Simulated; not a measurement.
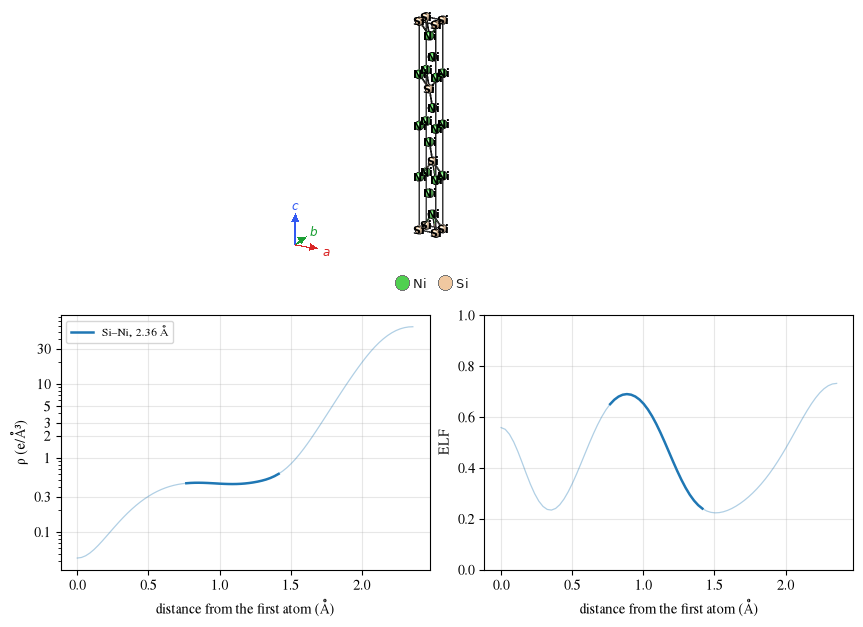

The picture shows: SiNi$_{3}$. Valence charge density (pseudo) and ELF along straight lines between neighbouring atoms. Thin, pale parts lie inside the atomic spheres. The structure is drawn too.

Space group R-3m; a cell that goes back to a database of computed crystals (as listed there, or changed since), not necessarily the ambient phase; computed pressure about −16 GPa in this cell; spin-polarised.

Computed with Kohn-Sham DFT of a periodic cell, LDA, built-in PAW.

Core electrons are frozen (PAW), and the valence fields are smoothed inside the atomic spheres.

```cif
data_structure
_symmetry_space_group_name_H-M 'P 1'
_symmetry_Int_Tables_number 1
_cell_length_a 2.6027
_cell_length_b 2.6027
_cell_length_c 23.1382
_cell_angle_alpha 90.000
_cell_angle_beta 90.000
_cell_angle_gamma 120.000
_cell_volume 135.74
loop_
_atom_site_label
_atom_site_type_symbol
_atom_site_fract_x
_atom_site_fract_y
_atom_site_fract_z
_atom_site_occupancy
Ni1 Ni 0.00000 0.00000 0.25473 1
Ni2 Ni 0.66667 0.33333 0.58807 1
Ni3 Ni 0.33333 0.66667 0.92140 1
Ni4 Ni 0.33333 0.66667 0.16667 1
Ni5 Ni 0.00000 0.00000 0.50000 1
Ni6 Ni 0.66667 0.33333 0.83333 1
Ni7 Ni 0.66667 0.33333 0.07860 1
Ni8 Ni 0.33333 0.66667 0.41193 1
Ni9 Ni 0.00000 0.00000 0.74527 1
Si1 Si 0.00000 0.00000 0.00000 1
Si2 Si 0.66667 0.33333 0.33333 1
Si3 Si 0.33333 0.66667 0.66667 1
```

What can be read from the curves?

Si–Ni (2.36 Å): the density is about 0.45 e/Å³ at the midpoint; the ELF peaks at about 0.70 in the valence shell of Si, 0.9 Å from its nucleus, and is about 0.45 at the midpoint.

Cost: a run of the LDA single point behind this (4 atoms in its input) took 29 s of wall time on 2 threads of AMD EPYC 7R13 (Zen 3), with a peak memory of 0.77 GiB. Launch command: `dft run input.yaml --threads 2 --pin off --max-ram 5632MiB --backend cpu --events-out ev --progress --plain --runs-dir out`. The host was shared, so the time is rough. The program was a development build.
